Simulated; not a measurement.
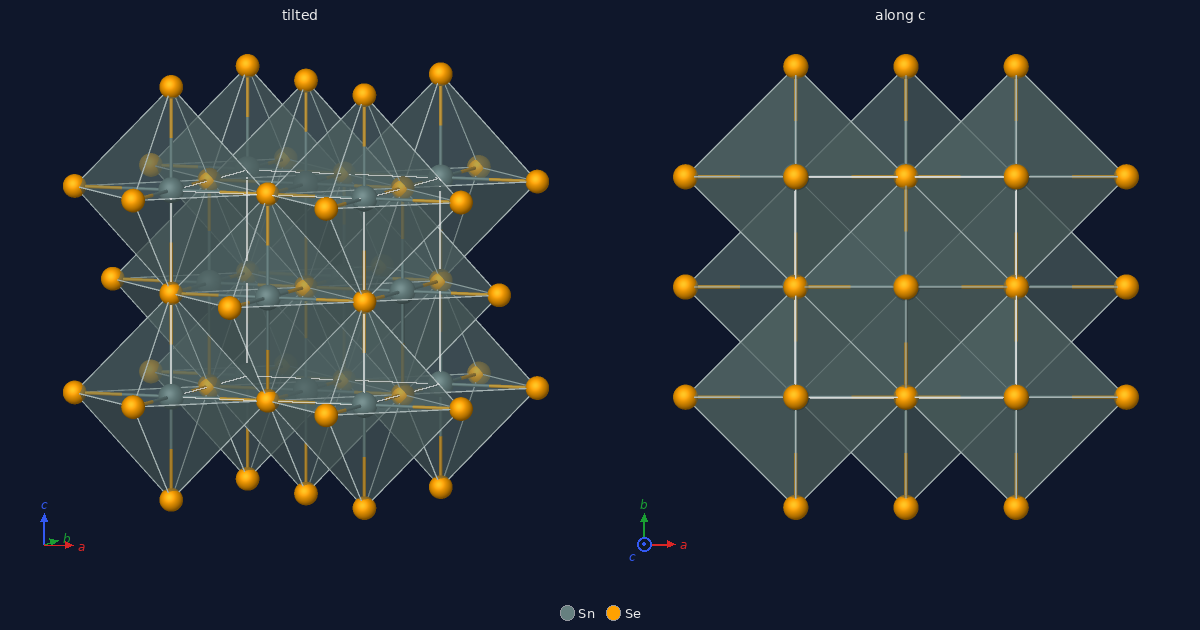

A polyhedral rendering, viewed slightly off an axis and along the c axis. The edges of the conventional unit cell are marked. Some atoms of the next cells are drawn as well. Cell: a = 6.020 Å, b = 6.020 Å, c = 6.020 Å, α = 90.00°, β = 90.00°, γ = 90.00°.

The stoichiometry is SnSe. The structure has Fm-3m (No. 225) symmetry and a face-centred cubic lattice. Its structure type: rock salt (NaCl type). In the cell are 4 Sn, 4 Se, which makes 4 formula units. The polyhedra are SnSe6 octahedra; they share corners and edges. Sn bonds to six Se in an octahedral arrangement at about 3.0 Å. About every Se there are six Sn in an octahedral arrangement at about 3.0 Å. The bonds build a three-dimensional framework.

The cell started as a structure as deposited in the Crystallography Open Database. Earlier steps of the study may have refined or changed the cell and positions. An electronic-structure calculation with the program was run on it.

Run time: the PBE single point behind this (2 atoms in its input) needed 3.2 s on one thread (processor not recorded). The program was a development build.
